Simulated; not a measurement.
## Run report: TiO2, field-gradient calculation (part 2 of 2)

Continued. System: TiO2 (Pbcn, 12 atoms in the cell). Method: DFT, PBE, plane-wave PAW, default files, scalar-relativistic, no spin polarisation; cutoff 420 eV, 5×4×4 k-mesh, Fermi–Dirac smearing of 0.02 eV. The structure derives from an entry of the Crystallography Open Database.

Geometry of the input (Å; fractional positions):
```
4.5318  0.0000  0.0000
0.0000  5.5019  0.0000
0.0000  0.0000  4.9063
Ti 0.0000  0.1704  0.2500
Ti 0.5000  0.3296  0.7500
Ti 0.0000  0.8296  0.7500
Ti 0.5000  0.6704  0.2500
O  0.2716  0.3814  0.4142
O  0.2284  0.1186  0.9142
O  0.7716  0.1186  0.5858
O  0.7284  0.3814  0.0858
O  0.7284  0.6186  0.5858
O  0.7716  0.8814  0.0858
O  0.2284  0.8814  0.4142
O  0.2716  0.6186  0.9142
```

**File populations.tsv**
```
# site	symbol	l	j	q
# orbitals = lowdin
# n_electrons = 96.000000
# spilling = 0.003251
0	Ti	0_3S	-	1.928982
0	Ti	0_4S	-	0.443661
0	Ti	1_3P	-	5.985840
0	Ti	2_3D	-	2.283421
1	Ti	0_3S	-	1.928982
1	Ti	0_4S	-	0.443661
1	Ti	1_3P	-	5.985840
1	Ti	2_3D	-	2.283421
2	Ti	0_3S	-	1.928982
2	Ti	0_4S	-	0.443661
2	Ti	1_3P	-	5.985840
2	Ti	2_3D	-	2.283421
3	Ti	0_3S	-	1.928982
3	Ti	0_4S	-	0.443661
3	Ti	1_3P	-	5.985840
3	Ti	2_3D	-	2.283421
4	O	0_2S	-	1.755555
4	O	1_2P	-	4.884477
5	O	0_2S	-	1.755555
5	O	1_2P	-	4.884477
6	O	0_2S	-	1.755555
6	O	1_2P	-	4.884477
7	O	0_2S	-	1.755555
7	O	1_2P	-	4.884477
8	O	0_2S	-	1.755555
8	O	1_2P	-	4.884477
9	O	0_2S	-	1.755555
9	O	1_2P	-	4.884477
10	O	0_2S	-	1.755555
10	O	1_2P	-	4.884477
11	O	0_2S	-	1.755555
11	O	1_2P	-	4.884477
```

**File rho_z.tsv**
```
# z_ang	rho[e/angstrom^3]
# format = dft-planar-average/11
# lattice	4.531800000	0.000000000	0.000000000
# lattice	0.000000000	5.501900000	0.000000000
# lattice	0.000000000	0.000000000	4.906300000
# sites	12
# site	22	0.000000000	0.937523760	1.226575000
# site	22	2.265900000	1.813426240	3.679725000
# site	22	0.000000000	4.564376240	3.679725000
# site	22	2.265900000	3.688473760	1.226575000
# site	8	1.230836880	2.098424660	2.032189460
# site	8	1.035063120	0.652525340	4.485339460
# site	8	3.496736880	0.652525340	2.874110540
# site	8	3.300963120	2.098424660	0.420960540
# site	8	3.300963120	3.403475340	2.874110540
# site	8	3.496736880	4.849374660	0.420960540
# site	8	1.035063120	4.849374660	2.032189460
# site	8	1.230836880	3.403475340	4.485339460
0.000000	6.323134e-1
0.136286	6.518584e-1
0.272572	6.910280e-1
0.408858	7.184620e-1
0.545144	7.339136e-1
0.681431	7.624970e-1
0.817717	8.215475e-1
0.954003	9.012989e-1
1.090289	9.687485e-1
1.226575	9.945564e-1
1.362861	9.687485e-1
1.499147	9.012989e-1
1.635433	8.215475e-1
1.771719	7.624970e-1
1.908006	7.339136e-1
2.044292	7.184620e-1
2.180578	6.910280e-1
2.316864	6.518584e-1
2.453150	6.323134e-1
2.589436	6.518584e-1
2.725722	6.910280e-1
2.862008	7.184620e-1
2.998294	7.339136e-1
3.134581	7.624970e-1
3.270867	8.215475e-1
3.407153	9.012989e-1
3.543439	9.687485e-1
3.679725	9.945564e-1
3.816011	9.687485e-1
3.952297	9.012989e-1
4.088583	8.215475e-1
4.224869	7.624970e-1
4.361156	7.339136e-1
4.497442	7.184620e-1
4.633728	6.910280e-1
4.770014	6.518584e-1
```

**File v_z.tsv**
```
# z_ang	v_es[eV]	v_tot[eV]
# format = dft-planar-average/11
# xc	pbe
# density_cutoff_ev	1680
# datasets	Ti=:simpson_from_first_knot:soft	O=:simpson_from_first_knot:soft
# lattice	4.531800000	0.000000000	0.000000000
# lattice	0.000000000	5.501900000	0.000000000
# lattice	0.000000000	0.000000000	4.906300000
# sites	12
# site	22	0.000000000	0.937523760	1.226575000
# site	22	2.265900000	1.813426240	3.679725000
# site	22	0.000000000	4.564376240	3.679725000
# site	22	2.265900000	3.688473760	1.226575000
# site	8	1.230836880	2.098424660	2.032189460
# site	8	1.035063120	0.652525340	4.485339460
# site	8	3.496736880	0.652525340	2.874110540
# site	8	3.300963120	2.098424660	0.420960540
# site	8	3.300963120	3.403475340	2.874110540
# site	8	3.496736880	4.849374660	0.420960540
# site	8	1.035063120	4.849374660	2.032189460
# site	8	1.230836880	3.403475340	4.485339460
0.000000	7.397098e0	-4.096110e0
0.136286	7.364257e0	-4.045705e0
0.272572	6.924808e0	-4.328510e0
0.408858	5.790172e0	-5.382709e0
0.545144	4.637498e0	-6.558423e0
0.681431	3.899733e0	-7.337217e0
0.817717	3.603417e0	-7.649413e0
0.954003	3.791269e0	-7.442457e0
1.090289	4.173573e0	-7.004913e0
1.226575	4.283959e0	-6.863317e0
1.362861	4.173573e0	-7.004913e0
1.499147	3.791269e0	-7.442457e0
1.635433	3.603417e0	-7.649413e0
1.771719	3.899733e0	-7.337217e0
1.908006	4.637498e0	-6.558423e0
2.044292	5.790172e0	-5.382709e0
2.180578	6.924808e0	-4.328510e0
2.316864	7.364257e0	-4.045705e0
2.453150	7.397098e0	-4.096110e0
2.589436	7.364257e0	-4.045705e0
2.725722	6.924808e0	-4.328510e0
2.862008	5.790172e0	-5.382709e0
2.998294	4.637498e0	-6.558423e0
3.134581	3.899733e0	-7.337217e0
3.270867	3.603417e0	-7.649413e0
3.407153	3.791269e0	-7.442457e0
3.543439	4.173573e0	-7.004913e0
3.679725	4.283959e0	-6.863317e0
3.816011	4.173573e0	-7.004913e0
3.952297	3.791269e0	-7.442457e0
4.088583	3.603417e0	-7.649413e0
4.224869	3.899733e0	-7.337217e0
4.361156	4.637498e0	-6.558423e0
4.497442	5.790172e0	-5.382709e0
4.633728	6.924808e0	-4.328510e0
4.770014	7.364257e0	-4.045705e0
```

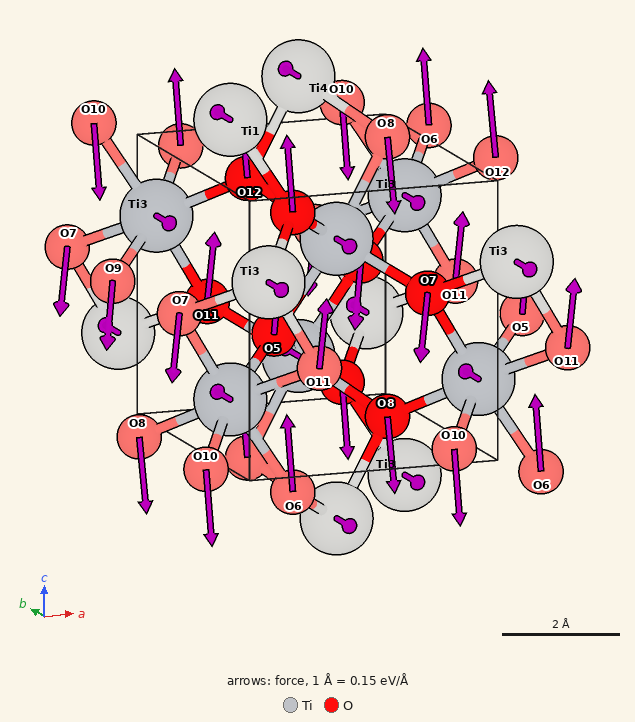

Figure 1. Forces on the atoms as pink arrows (ball-and-stick view of the cell of the calculation, seen slightly off an axis; neighbours outside the cell are drawn fainter; atoms are numbered from 1 in the order of the input). The largest act on all 8 O atoms (0.20 eV/Å); all 4 Ti atoms (0.13 eV/Å). The geometry is not a stationary point of this energy.

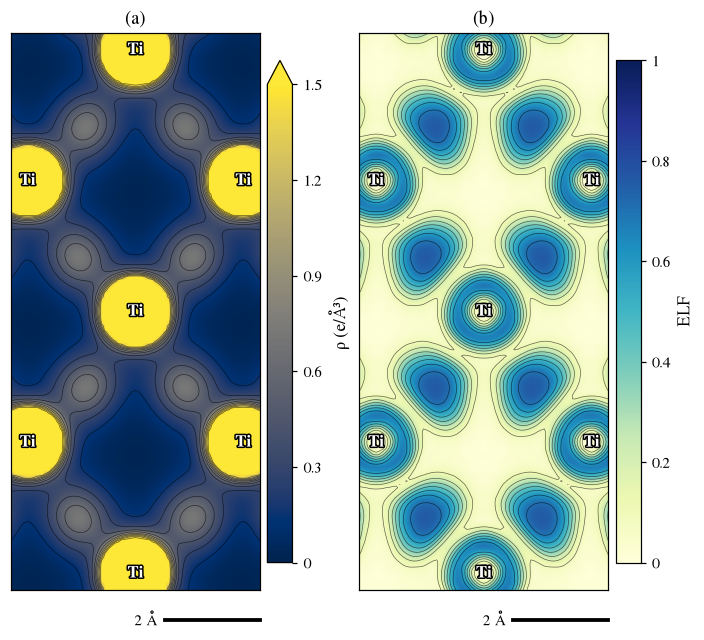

Figure 2. (a) valence charge density (pseudo); (b) ELF on the (001) plane of the conventional cell. The section cuts through Ti sites. Away from the nuclei the density in this plane falls to 0.02 e/Å³ at its lowest. The strong features right at Ti lie inside the PAW spheres (semicore, d or f shells) and say nothing about bonding. In a PAW calculation such maps are meaningful between the atoms, not at the nuclei.

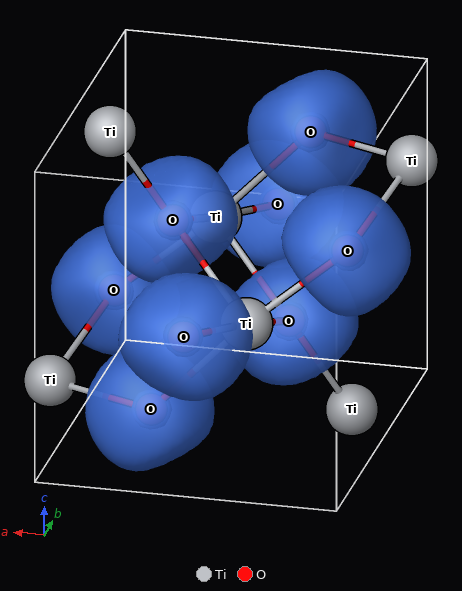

Figure 3. Isosurface of the electron localisation function at 0.6 (blue), seen at an oblique angle. Only the valence region is drawn (cores and ρ < 0.01 e/Å³ removed). Sticks mark near contacts. The outline is the cell set on symmetry axes. Values along some short contacts: Ti–O (1.87 Å): the ELF is about 0.25 at the midpoint. Ti–O (1.97 Å): the ELF is about 0.20 at the midpoint.

**Results in brief**

```json
{"quantity": "outcome", "value": "converged"}
{"quantity": "space group (tolerance 0.01 Å)", "value": "Pbcn (60)"}
{"quantity": "electrons treated", "value": "96"}
{"quantity": "free energy", "value": "−14554.5870 eV"}
{"quantity": "Fermi energy", "value": "10.382 eV"}
{"quantity": "gap on the k-point mesh", "value": "2.57 eV"}
{"quantity": "pressure", "value": "5.70 GPa"}
{"quantity": "field gradient V_zz (10²¹ V/m²)", "value": "Ti −2.14, Ti −2.14, Ti −2.14, Ti −2.14, O −2.77, O −2.77, O −2.77, O −2.77 (the first 8 of 12 sites)"}
{"quantity": "largest force (length of the vector)", "value": "0.202 eV/Å"}
{"quantity": "wall time", "value": "16 s"}
{"quantity": "peak memory", "value": "0.48 GiB"}
```

**Remarks**

The cell is under a pressure of 5.7 GPa at this level, so it is not at its volume of zero pressure.

Hardware used: one thread of Arm Neoverse V2. The host was shared, and the program was a development build.
